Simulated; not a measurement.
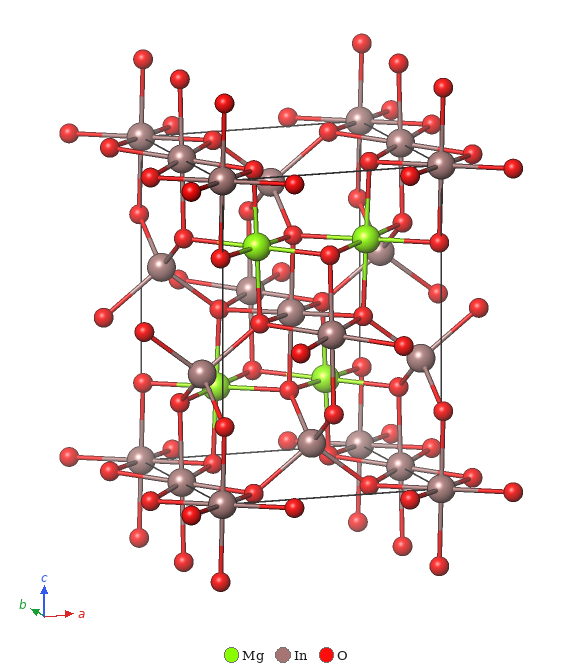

Ball-and-stick representation of a periodic structure, projected slightly off an axis. The lines enclose the conventional unit cell; boundary atoms appear with their images. Some atoms of the next cells are drawn as well.

MgIn$_{2}$O$_{4}$, space group Imma (No. 74), a = 6.240 Å, b = 6.359 Å, c = 8.845 Å, α = 90.00°, β = 90.00°, γ = 90.00°. Provenance: a structure listed in the Materials Project. Earlier steps of the study, as a rule a relaxation of our own, may have changed the cell and positions, so they can lie some per cent off the listed ones. A calculation with the program used it as input.

This one geometry was computed with an electronic-structure code (DFT, plane waves, PAW) at five levels of theory: PBE0, HSE06, r2SCAN, PBE with spin-orbit coupling and PBE. It was relaxed beforehand with r2SCAN.

Q: Which level gives the highest pressure at this volume, and what does that say about its equilibrium volume?

A: Highest: PBE with spin-orbit coupling (5.4 GPa) and PBE (5.5 GPa), which points to the largest equilibrium volume. Lowest, with the smallest volume: PBE0 (-0.8 GPa) and HSE06 (-0.7 GPa). Levels within 0.5 GPa of each other can't be told apart.

Q: How does the band gap change with the level of theory?

A: PBE: a gap of 1.49 eV, direct; PBE with spin-orbit coupling: a gap of 1.49 eV, direct; r2SCAN: a gap of 2.01 eV, direct; HSE06: a gap of 2.97 eV, direct; PBE0: a gap of 3.67 eV, direct.

Q: Collect the results in a table.

A:
| level | cutoff (eV) | k-mesh of the run's cell | gap (eV) | pressure (GPa) |
| --- | --- | --- | --- | --- |
| PBE0 | 420 | 4×4×4 | 3.67 | -0.8 |
| HSE06 | 420 | 4×4×4 | 2.97 | -0.7 |
| r2SCAN | 500 | 6×6×6 | 2.01 | 0.0 |
| PBE with spin-orbit coupling | 420 | 6×6×6 | 1.49 | 5.4 |
| PBE | 420 | 6×6×6 | 1.49 | 5.5 |

Gaps are taken on the k-mesh, the band path or extra points of each run.

Time and hardware: 5 timed runs behind this (inputs of 14 atoms) needed 8.3 s to 2 min of wall time each (median 20 s), on one NVIDIA H100 GPU, with 2 threads of AMD EPYC 7R13 (Zen 3). Of these: r2SCAN single point, 8.3 s; PBE band structure, 20 s; PBE0 single point, 98 s; HSE06 single point, 2 min. Each time covers all that its run computed. The hosts were shared, and the program was a development build.
